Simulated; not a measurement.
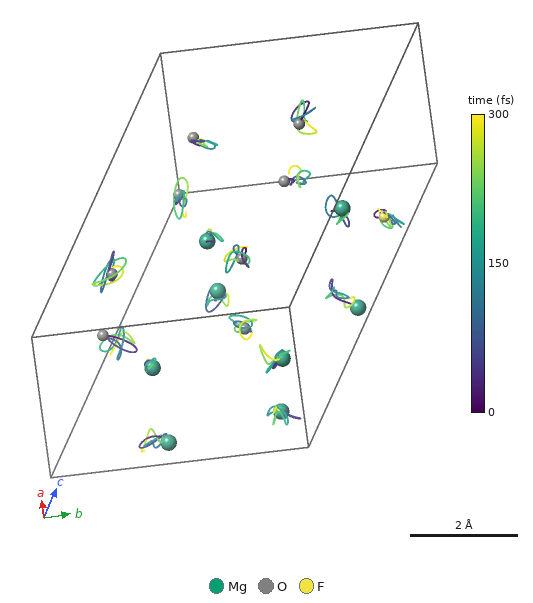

First-principles dynamics of MgO with an interstitial F (17 atoms in the cell), 300 fs long. It starts from the last geometry of an earlier run, with fresh velocities. Lines trace each atom's path, coloured by time; spheres stand at the starting positions. Seen from a free direction in the reduced simulation cell.

Computed with an electronic-structure code, DFT PBEsol, scalar-relativistic, plane waves, PAW. Set-up: plane-wave cutoff 420 eV; k-point mesh 2 × 2 × 2; Fermi-Dirac smearing 0.02 eV; spin collinear; low-accuracy preset; Nosé-Hoover thermostat (NVT); set temperature 2100 K; time step 1 fs; thermostat time 100.0 fs.

### How do the atoms move?

Root-mean-square distances from the starting positions over the second half, with the common drift of all atoms taken out: O 0.33 Å, Mg 0.33 Å, F 0.23 Å. That is small against the typical shortest distance between atoms in the first frame, about 1.9 Å: the atoms vibrate about their sites and the arrangement holds. The conserved quantity stays between −0.011 and 0.7 meV per atom of its start. A straight-line fit has a slope that amounts to +0.32 meV per atom over 300 fs (0.1 % of the mean kinetic energy), its mean offset in the second half is 0.1 %, and the ripple about the line is 0.2 % of the kinetic energy's fluctuation. With a drift under 2 % and a ripple under 7 %, the integration is accurate.

Limits of the set-up: the k-point mesh is coarse for a cell with partly filled bands; the program's low-accuracy preset was used; the periodic images lie only 5.9 Å apart, so the values are limited by the cell's size.

Cost: 13 min on 2 threads of Intel(R) Xeon(R) 6975P-C (Granite Rapids), on a shared host, peak memory 0.59 GiB.

PAW datasets: the set soft_1.
